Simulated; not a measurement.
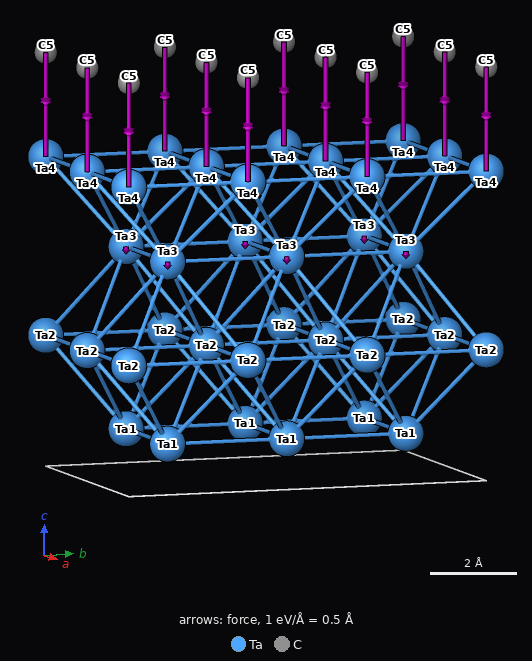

Starting geometry of a slab of composition Ta4C (cut from the Fm-3m phase) with the computed forces as purple arrows. A ball-and-stick model of the 2 × 3 repeat of the cell, outlined in the plane, without the vacuum, seen slightly off an axis.

Case: C put at a top Ta site. The slab is the (1 0 0) face of Ta with C on it. 2 atoms are held fixed.

Level of theory: DFT PBEsol, scalar-relativistic, plane waves, PAW.

Input file:
```yaml
crystal:
  lattice:
    - [2.9525883348, 0.0, 0.0]
    - [0.0, 2.9525883348, 0.0]
    - [0.0, 0.0, 25.2633857008]
  atoms:
    - { symbol: Ta, position: [0.5, 0.5, 0.3364552994] }
    - { symbol: Ta, position: [0.0, 0.0, 0.4190964489] }
    - { symbol: Ta, position: [0.5, 0.5, 0.5065613038] }
    - { symbol: Ta, position: [0.0, 0.0, 0.585864131] }
    - { symbol: C, position: [0.0, 0.0, 0.6832382529] }
basis:
  ecutwfc: 420
kpoints:
  mp_grid: { grid: [10, 10, 1] }
hamiltonian:
  xc: pbesol
scf:
  occupations: { method: gaussian, width: 0.1 }
output:
  forces: true
  eigenvalues: true
relax:
  adjacent_minimum: "off"
  f_tol: 0.03
  max_steps: 70
  constraints: [{ sites: [0, 1] }]
efield:
  axis: 3
  dipole_correction: true
  ramp_width: 0.04
```

Command:
```bash
dft run input.yaml --threads 2 --pin off --max-ram 5120MiB --backend cpu --events-out ev --progress --plain --runs-dir out
```

Question: What follows when this structure is relaxed?

Answer: It isn't relaxed: the largest force vector, on Ta4, is 3.05 eV/Å. The final displacements follow the starting forces only in part (cosine between the two patterns 0.82). Over 4 accepted moves (5 points after the start) the energy falls by 1.092 eV per cell of the calculation. Largest force component left free by the constraints: 3.1 eV/Å at the start, 0.029 eV/Å at the end. The line search rejected the trial step at point 2 of the run, counted from 0. The atom that moves furthest is C5 (0.41 Å along the normal (−c)). By element the largest moves are C 0.41 Å, Ta 0.10 Å. The cell doesn't change. Among the contacts that change: Ta4–C5 2.460 → 1.956 Å, Ta3–Ta4 2.894 → 2.969 Å, Ta2–Ta3 3.040 → 3.034 Å. The run may lie on a higher electronic state than the lowest, so the end point isn't shown to be the ground-state structure.

Limits of the set-up: the periodic images lie only 3.0 Å apart, so the values are limited by the cell's size.

The PBEsol relaxation behind this (5 atoms in its input) needed 22 s of wall time on 2 threads of Intel Xeon 6975P-C (Granite Rapids), with a peak memory of 0.55 GiB. The host was shared, and the program was a development build.
